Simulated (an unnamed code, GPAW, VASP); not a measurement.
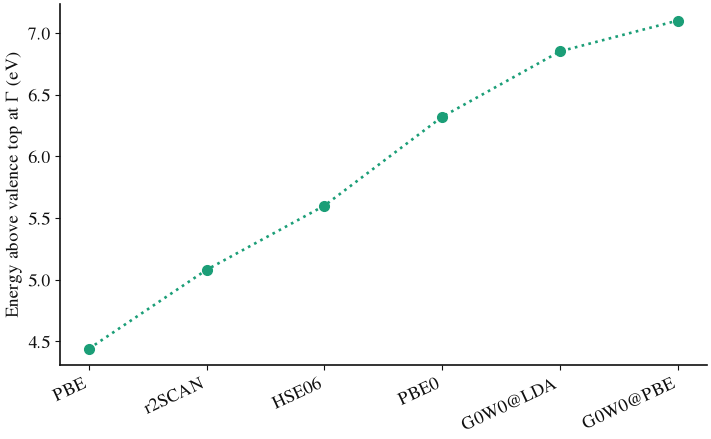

Lowest conduction level at Γ, counted from the valence-band top at Γ, by several methods on one cell of rocksalt KBr, space group Fm-3m, 2 atoms in the primitive cell; cubic a = 6.600 Å. All runs are without spin-orbit coupling and carry no moments.

Q: How do the methods rank at Γ?

A: From low to high: PBE 4.44, r2SCAN 5.08, HSE06 5.60, PBE0 6.32, G0W0@LDA 6.85, G0W0@PBE 7.10 eV.

```csv
method,program,Γ (eV)
PBE,unnamed code,4.44
r2SCAN,unnamed code,5.08
HSE06,unnamed code,5.60
PBE0,unnamed code,6.32
G0W0@LDA,VASP,6.85
G0W0@PBE,GPAW,7.10
```

Settings. PBE: PBE with D3(BJ) dispersion, unnamed-code PAW, 7×7×7 k mesh, 420 eV cutoff, Fermi-Dirac smearing of 0.05 eV (unnamed code). r2SCAN: r2SCAN with D3(BJ) dispersion, unnamed-code PAW, 7×7×7 k mesh, 500 eV cutoff, Fermi-Dirac smearing of 0.05 eV (unnamed code). HSE06: HSE06 with D4 dispersion, unnamed-code PAW, 5×5×5 k mesh, 420 eV cutoff, Gaussian smearing of 0.1 eV (unnamed code). PBE0: unnamed-code PAW, 4×4×4 k mesh, 420 eV cutoff, Fermi-Dirac smearing of 0.05 eV (unnamed code). G0W0@LDA: LDA, VASP PAW LDA potentials, release 64 (Br_GW, K_sv_GW), 4×4×4 k mesh, 500 eV cutoff, Gaussian smearing of 0.01 eV (VASP 6.6.1), G0W0 with GW iterations 1, cutoff of the response function 150 eV, frequency points 50 and empty bands 299. G0W0@PBE: PBE, GPAW PAW data sets (gpaw-data 1.2.1), 4×4×4 k mesh, 450 eV cutoff, Fermi-Dirac smearing of 0.001 eV (GPAW 26.7.0), G0W0 with response cutoff 100 eV, frequency model plasmon pole and response bands 163, extrapolated in the response cutoff.

These are six of the 42 methods that were run on this cell. Runs that lie over 0.07 eV from the median of the programs for their method weren't drawn. The runs come from different programs and meshes, which adds differences of its own. Spin-orbit coupling is left out, which matters for Br. r2SCAN, HSE06 and PBE0: the PAW data sets were made with another functional. LDA, GGA and most meta-GGA functionals understate gaps. PBE0: the k mesh is thin for exact exchange. G0W0@LDA: bands, screening cutoff and mesh are small and nothing is extrapolated, so the quasiparticle values aren't converged. G0W0@PBE: the k mesh is coarse. G0W0@PBE: the quasiparticle gap is taken among the few k points that were corrected. G0W0@PBE: the long-wavelength limit can be off by a per cent or two. The GW runs differ in bands or cutoffs. The GW values that aren't extrapolated fall short of the basis limit.

Wall time of the runs with 2 atoms in the input: PBE+D3(BJ) single point in the unnamed code, 0.88 s on 2 threads; r2SCAN+D3(BJ) single point in the unnamed code, 1.9 s on 2 threads; PBE0 band structure in the unnamed code, 72 s on 2 threads; HSE06+D4 band structure in the unnamed code, 2.9 min on 2 threads. They ran on various Arm Neoverse and Intel Xeon processors. Each time covers all that its run computed. The hosts were shared, so the times are rough. The unnamed code was a development build.
